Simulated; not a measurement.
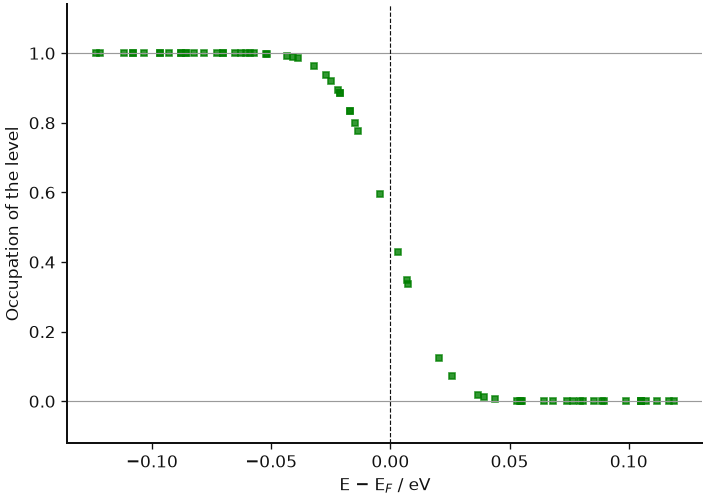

Occupations of the one-electron levels of the k mesh against their energy, from a run on NdO, space group Fm-3m (No. 225), 2 atoms in the cell, with the program.

Question: Name the smearing function and its width.

Answer: Gaussian smearing with a width of 0.025 eV. The occupations stay between 0 and 1 and die off fast, as an error function; the slope at the Fermi level is 1/(√π × width).

Timing: the run behind this (2 atoms in its input) took 11 s of wall time on one thread (processor not recorded). The program was a development build.
